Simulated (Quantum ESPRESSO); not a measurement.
## Single-point calculation, with input and output: C (part 1 of 2)

C (Fd-3m, 2 atoms in the cell), computed with Kohn-Sham DFT of a periodic cell, LDA, PseudoDojo 0.4.1 SR LDA standard, no spin polarisation (Quantum ESPRESSO 7.5).

The structure derives from an entry of the Crystallography Open Database. The volume is scaled by 0.94.

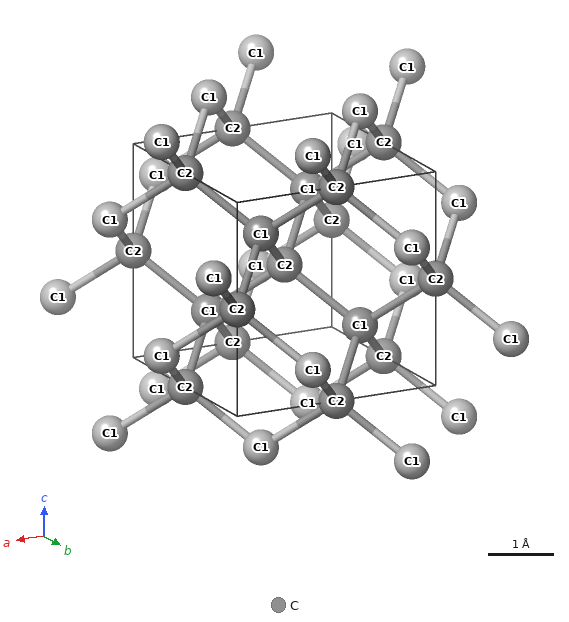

The structure as given in the input (ball-and-stick view of the cell 4 times as large as that of the calculation, set on its symmetry axes, seen at an oblique angle; neighbours outside the cell are drawn fainter; atoms are numbered from 1 in the order of the input). Near neighbours in the crystal (not all of them lie inside the picture): C has 4 C at 1.51 Å.

The input:
```
&CONTROL
  calculation = 'scf'
  prefix = 'pwscf'
  outdir = './tmp'
  pseudo_dir = './pseudo'
  tprnfor = .true.
  tstress = .true.
  disk_io = 'nowf'
/
&SYSTEM
  ibrav = 0
  nat = 2
  ntyp = 1
  ecutwfc = 82
  nbnd = 9
  occupations = 'smearing'
  smearing = 'fd'
  degauss = 0.00367493
/
&ELECTRONS
  conv_thr = 4d-10
  electron_maxstep = 120
  mixing_beta = 0.5
/
ATOMIC_SPECIES
C     12.0110 C.upf
CELL_PARAMETERS angstrom
   0.0000000000    1.7469644787    1.7469644787
   1.7469644787    0.0000000000    1.7469644787
   1.7469644787    1.7469644787    0.0000000000
ATOMIC_POSITIONS crystal
C      0.7500000000    0.7500000000    0.7500000000
C      0.5000000000    0.5000000000    0.5000000000
K_POINTS automatic
13 13 13 0 0 0
```

Hardware: 1 thread of Intel Xeon (Sapphire Rapids), 16 GiB of memory available, shared host.

Command:
```bash
OMP_NUM_THREADS=1 pw.x -in pw.in > pw.out
```

Log:
```
This program is part of the open-source Quantum ESPRESSO suite
     for quantum simulation of materials; please cite
         "P. Giannozzi et al., J. Phys.:Condens. Matter 21 395502 (2009);
         "P. Giannozzi et al., J. Phys.:Condens. Matter 29 465901 (2017);
         "P. Giannozzi et al., J. Chem. Phys. 152 154105 (2020);
          URL
     in publications or presentations arising from this work. More details at

     Message from routine setup:
     using ibrav=0 with symmetry is DISCOURAGED, use correct ibrav instead

     G-vector sticks info
     --------------------
     sticks:   dense  smooth     PW     G-vecs:    dense   smooth      PW
     Sum         499     499    163                 7239     7239    1363

     Using Slab Decomposition

     bravais-lattice index     =            0
     lattice parameter (alat)  =       4.6687  a.u.
     unit-cell volume          =      71.9580 (a.u.)^3
     number of atoms/cell      =            2
     number of atomic types    =            1
     number of electrons       =         8.00
     number of Kohn-Sham states=            9
     kinetic-energy cutoff     =      82.0000  Ry
     charge density cutoff     =     328.0000  Ry
     scf convergence threshold =      4.0E-10
     mixing beta               =       0.5000
     number of iterations used =            8  plain     mixing
     Exchange-correlation= SLA  PW   NOGX NOGC
                           (   1   4   0   0   0   0   0)

     celldm(1)=   4.668721  celldm(2)=   0.000000  celldm(3)=   0.000000
     celldm(4)=   0.000000  celldm(5)=   0.000000  celldm(6)=   0.000000

     crystal axes: (cart. coord. in units of alat)
               a(1) = (   0.000000   0.707107   0.707107 )
               a(2) = (   0.707107   0.000000   0.707107 )
               a(3) = (   0.707107   0.707107   0.000000 )

     reciprocal axes: (cart. coord. in units 2 pi/alat)
               b(1) = ( -0.707107  0.707107  0.707107 )
               b(2) = (  0.707107 -0.707107  0.707107 )
               b(3) = (  0.707107  0.707107 -0.707107 )

     PseudoPot. # 1 for C  read from file:
     C.upf
     Pseudo is Norm-conserving + core correction, Zval =  4.0
     Generated using ONCVPSP code by D. R. Hamann
     Using radial grid of 1234 points,  4 beta functions with:
                l(1) =   0
                l(2) =   0
                l(3) =   1
                l(4) =   1

     atomic species   valence    mass     pseudopotential
     C                 4.00    12.01100     C ( 1.00)

     48 Sym. Ops., with inversion, found (24 have fractional translation)

   Cartesian axes

     site n.     atom                  positions (alat units)
         1        C      tau(   1) = (   1.0606602   1.0606602   1.0606602  )
         2        C      tau(   2) = (   0.7071068   0.7071068   0.7071068  )

     number of k points=    84  Fermi-Dirac smearing, width (Ry)=  0.0037
                       cart. coord. in units 2pi/alat
        k(    1) = (   0.0000000   0.0000000   0.0000000), wk =   0.0009103
        k(    2) = (   0.0543928   0.0543928  -0.0543928), wk =   0.0072827
        k(    3) = (   0.1087857   0.1087857  -0.1087857), wk =   0.0072827
        k(    4) = (   0.1631785   0.1631785  -0.1631785), wk =   0.0072827
        k(    5) = (   0.2175713   0.2175713  -0.2175713), wk =   0.0072827
        k(    6) = (   0.2719641   0.2719641  -0.2719641), wk =   0.0072827
        k(    7) = (   0.3263570   0.3263570  -0.3263570), wk =   0.0072827
        k(    8) = (   0.1087857  -0.0000000   0.0000000), wk =   0.0054620
        k(    9) = (   0.1631785   0.0543928  -0.0543928), wk =   0.0218480
        k(   10) = (   0.2175713   0.1087857  -0.1087857), wk =   0.0218480
        k(   11) = (   0.2719641   0.1631785  -0.1631785), wk =   0.0218480
        k(   12) = (   0.3263570   0.2175713  -0.2175713), wk =   0.0218480
        k(   13) = (   0.3807498   0.2719641  -0.2719641), wk =   0.0218480
        k(   14) = (  -0.2719641  -0.3807498   0.3807498), wk =   0.0218480
        k(   15) = (  -0.2175713  -0.3263570   0.3263570), wk =   0.0218480
        k(   16) = (  -0.1631785  -0.2719641   0.2719641), wk =   0.0218480
        k(   17) = (  -0.1087857  -0.2175713   0.2175713), wk =   0.0218480
        k(   18) = (  -0.0543928  -0.1631785   0.1631785), wk =   0.0218480
        k(   19) = (   0.0000000  -0.1087857   0.1087857), wk =   0.0109240
        k(   20) = (   0.2175713  -0.0000000   0.0000000), wk =   0.0054620
        k(   21) = (   0.2719641   0.0543928  -0.0543928), wk =   0.0218480
        k(   22) = (   0.3263570   0.1087857  -0.1087857), wk =   0.0218480
        k(   23) = (   0.3807498   0.1631785  -0.1631785), wk =   0.0218480
        k(   24) = (   0.4351426   0.2175713  -0.2175713), wk =   0.0218480
        k(   25) = (  -0.2175713  -0.4351426   0.4351426), wk =   0.0218480
        k(   26) = (  -0.1631785  -0.3807498   0.3807498), wk =   0.0218480
        k(   27) = (  -0.1087857  -0.3263570   0.3263570), wk =   0.0218480
        k(   28) = (  -0.0543928  -0.2719641   0.2719641), wk =   0.0218480
        k(   29) = (   0.0000000  -0.2175713   0.2175713), wk =   0.0109240
        k(   30) = (   0.3263570  -0.0000000   0.0000000), wk =   0.0054620
        k(   31) = (   0.3807498   0.0543928  -0.0543928), wk =   0.0218480
        k(   32) = (   0.4351426   0.1087857  -0.1087857), wk =   0.0218480
        k(   33) = (   0.4895355   0.1631785  -0.1631785), wk =   0.0218480
        k(   34) = (  -0.1631785  -0.4895355   0.4895355), wk =   0.0218480
        k(   35) = (  -0.1087857  -0.4351426   0.4351426), wk =   0.0218480
        k(   36) = (  -0.0543928  -0.3807498   0.3807498), wk =   0.0218480
        k(   37) = (   0.0000000  -0.3263570   0.3263570), wk =   0.0109240
        k(   38) = (   0.4351426  -0.0000000   0.0000000), wk =   0.0054620
        k(   39) = (   0.4895355   0.0543928  -0.0543928), wk =   0.0218480
        k(   40) = (   0.5439283   0.1087857  -0.1087857), wk =   0.0218480
        k(   41) = (  -0.1087857  -0.5439283   0.5439283), wk =   0.0218480
        k(   42) = (  -0.0543928  -0.4895355   0.4895355), wk =   0.0218480
        k(   43) = (   0.0000000  -0.4351426   0.4351426), wk =   0.0109240
        k(   44) = (   0.5439283  -0.0000000   0.0000000), wk =   0.0054620
        k(   45) = (   0.5983211   0.0543928  -0.0543928), wk =   0.0218480
        k(   46) = (  -0.0543928  -0.5983211   0.5983211), wk =   0.0218480
        k(   47) = (   0.0000000  -0.5439283   0.5439283), wk =   0.0109240
        k(   48) = (   0.6527140  -0.0000000   0.0000000), wk =   0.0054620
        k(   49) = (   0.0000000  -0.6527140   0.6527140), wk =   0.0109240
        k(   50) = (   0.2175713   0.1087857   0.0000000), wk =   0.0218480
        k(   51) = (   0.2719641   0.1631785  -0.0543928), wk =   0.0436959
        k(   52) = (   0.3263570   0.2175713  -0.1087857), wk =   0.0436959
        k(   53) = (   0.3807498   0.2719641  -0.1631785), wk =   0.0436959
        k(   54) = (  -0.2719641  -0.3807498   0.4895355), wk =   0.0436959
        k(   55) = (   0.3263570   0.1087857   0.0000000), wk =   0.0218480
        k(   56) = (   0.3807498   0.1631785  -0.0543928), wk =   0.0436959
        k(   57) = (   0.4351426   0.2175713  -0.1087857), wk =   0.0436959
        k(   58) = (  -0.2175713  -0.4351426   0.5439283), wk =   0.0436959
        k(   59) = (  -0.1631785  -0.3807498   0.4895355), wk =   0.0436959
        k(   60) = (  -0.1087857  -0.3263570   0.4351426), wk =   0.0436959
        k(   61) = (  -0.0543928  -0.2719641   0.3807498), wk =   0.0436959
        k(   62) = (   0.0000000  -0.2175713   0.3263570), wk =   0.0218480
        k(   63) = (   0.4351426   0.1087857   0.0000000), wk =   0.0218480
        k(   64) = (   0.4895355   0.1631785  -0.0543928), wk =   0.0436959
        k(   65) = (  -0.1631785  -0.4895355   0.5983211), wk =   0.0436959
        k(   66) = (  -0.1087857  -0.4351426   0.5439283), wk =   0.0436959
        k(   67) = (  -0.0543928  -0.3807498   0.4895355), wk =   0.0436959
        k(   68) = (   0.0000000  -0.3263570   0.4351426), wk =   0.0218480
        k(   69) = (   0.5439283   0.1087857   0.0000000), wk =   0.0218480
        k(   70) = (  -0.1087857  -0.5439283   0.6527140), wk =   0.0436959
        k(   71) = (  -0.0543928  -0.4895355   0.5983211), wk =   0.0436959
        k(   72) = (   0.0000000  -0.4351426   0.5439283), wk =   0.0218480
        k(   73) = (  -0.0543928  -0.5983211   0.7071068), wk =   0.0218480
        k(   74) = (   0.0000000  -0.5439283   0.6527140), wk =   0.0218480
        k(   75) = (   0.4351426   0.2175713   0.0000000), wk =   0.0218480
        k(   76) = (  -0.2175713  -0.4351426   0.6527140), wk =   0.0436959
        k(   77) = (  -0.1631785  -0.3807498   0.5983211), wk =   0.0436959
        k(   78) = (  -0.1631785  -0.4895355   0.7071068), wk =   0.0218480
        k(   79) = (  -0.1087857  -0.4351426   0.6527140), wk =   0.0436959
        k(   80) = (  -0.0543928  -0.3807498   0.5983211), wk =   0.0436959
        k(   81) = (   0.0000000  -0.3263570   0.5439283), wk =   0.0218480
        k(   82) = (  -0.0543928  -0.4895355   0.7071068), wk =   0.0218480
        k(   83) = (   0.0000000  -0.4351426   0.6527140), wk =   0.0218480
        k(   84) = (  -0.0543928  -0.3807498   0.7071068), wk =   0.0218480

     Dense  grid:     7239 G-vectors     FFT dimensions: (  32,  32,  32)

     Initial potential from superposition of free atoms

     starting charge       7.9999, renormalised to       8.0000
     Starting wfcs are    8 randomized atomic wfcs +    1 random wfcs

     Self-consistent Calculation

     iteration #  1     ecut=    82.00 Ry     beta= 0.50
     Davidson diagonalization with overlap
     ethr =  1.00E-02,  avg # of iterations =  4.6

     total energy              =     -24.12837712 Ry
     estimated scf accuracy    <       0.14120268 Ry

     iteration #  2     ecut=    82.00 Ry     beta= 0.50
     Davidson diagonalization with overlap
     ethr =  1.77E-03,  avg # of iterations =  1.1

     total energy              =     -24.12539773 Ry
     estimated scf accuracy    <       0.01831612 Ry

     iteration #  3     ecut=    82.00 Ry     beta= 0.50
     Davidson diagonalization with overlap
     ethr =  2.29E-04,  avg # of iterations =  2.1

     total energy              =     -24.12756787 Ry
     estimated scf accuracy    <       0.00018390 Ry

     iteration #  4     ecut=    82.00 Ry     beta= 0.50
     Davidson diagonalization with overlap
     ethr =  2.30E-06,  avg # of iterations =  5.7

     total energy              =     -24.12759050 Ry
     estimated scf accuracy    <       0.00002180 Ry

     iteration #  5     ecut=    82.00 Ry     beta= 0.50
     Davidson diagonalization with overlap
     ethr =  2.72E-07,  avg # of iterations =  2.0

     total energy              =     -24.12759408 Ry
     estimated scf accuracy    <       0.00000036 Ry

     iteration #  6     ecut=    82.00 Ry     beta= 0.50
     Davidson diagonalization with overlap
     ethr =  4.49E-09,  avg # of iterations =  1.9

     total energy              =     -24.12759396 Ry
     estimated scf accuracy    <       0.00000043 Ry

     iteration #  7     ecut=    82.00 Ry     beta= 0.50
     Davidson diagonalization with overlap
     ethr =  4.49E-09,  avg # of iterations =  1.0

     total energy              =     -24.12759391 Ry
     estimated scf accuracy    <       0.00000014 Ry

     iteration #  8     ecut=    82.00 Ry     beta= 0.50
     Davidson diagonalization with overlap
     ethr =  1.75E-09,  avg # of iterations =  1.0

     total energy              =     -24.12759391 Ry
     estimated scf accuracy    <       0.00000003 Ry

     iteration #  9     ecut=    82.00 Ry     beta= 0.50
     Davidson diagonalization with overlap
     ethr =  4.23E-10,  avg # of iterations =  1.0

     total energy              =     -24.12759390 Ry
     estimated scf accuracy    <       0.00000002 Ry

     iteration # 10     ecut=    82.00 Ry     beta= 0.50
     Davidson diagonalization with overlap
     ethr =  2.95E-10,  avg # of iterations =  1.0

     total energy              =     -24.12759390 Ry
     estimated scf accuracy    <          4.7E-09 Ry

     iteration # 11     ecut=    82.00 Ry     beta= 0.50
     Davidson diagonalization with overlap
     ethr =  5.89E-11,  avg # of iterations =  1.0

     total energy              =     -24.12759390 Ry
     estimated scf accuracy    <          3.9E-09 Ry

     iteration # 12     ecut=    82.00 Ry     beta= 0.50
     Davidson diagonalization with overlap
     ethr =  4.94E-11,  avg # of iterations =  1.5

     End of self-consistent calculation

          k = 0.0000 0.0000 0.0000 (   893 PWs)   bands (ev):

    -7.9225  14.2728  14.2728  14.2728  20.0091  20.0091  20.0091  29.2245
    34.0959

          k = 0.0544 0.0544-0.0544 (   917 PWs)   bands (ev):

    -7.7520  13.1610  13.9731  13.9731  20.3986  20.3986  20.7082  29.2941
    34.3661

          k = 0.1088 0.1088-0.1088 (   914 PWs)   bands (ev):

    -7.2419  10.8045  13.3018  13.3018  21.2744  21.2744  21.9001  29.4912
    34.9665

          k = 0.1632 0.1632-0.1632 (   908 PWs)   bands (ev):

    -6.3969   8.1048  12.5794  12.5794  22.1468  22.1468  22.8790  29.7679
    35.4486

          k = 0.2176 0.2176-0.2176 (   905 PWs)   bands (ev):

    -5.2281   5.3979  11.9714  11.9714  22.7051  22.7051  23.5510  30.0284
    35.7325

          k = 0.2720 0.2720-0.2720 (   911 PWs)   bands (ev):

    -3.7635   2.8528  11.5458  11.5458  22.9244  22.9244  23.9624  30.1810
    36.1298

          k = 0.3264 0.3264-0.3264 (   899 PWs)   bands (ev):

    -2.1550   0.6895  11.3286  11.3286  22.9670  22.9670  24.1580  30.2284
    36.6150

          k = 0.1088-0.0000 0.0000 (   909 PWs)   bands (ev):

    -7.6952  13.4145  13.4145  13.7654  19.8456  21.0616  21.0616  29.2275
    34.4677

          k = 0.1632 0.0544-0.0544 (   906 PWs)   bands (ev):

    -7.2984  11.5988  12.6339  13.4504  20.1204  22.0871  22.1670  29.1117
    34.9950
```

Cost: the LDA single point behind this (2 atoms in its input) took 7.8 s of wall time on one thread of Intel Xeon Platinum 8488C (Sapphire Rapids). The machine was shared, so the time is rough.
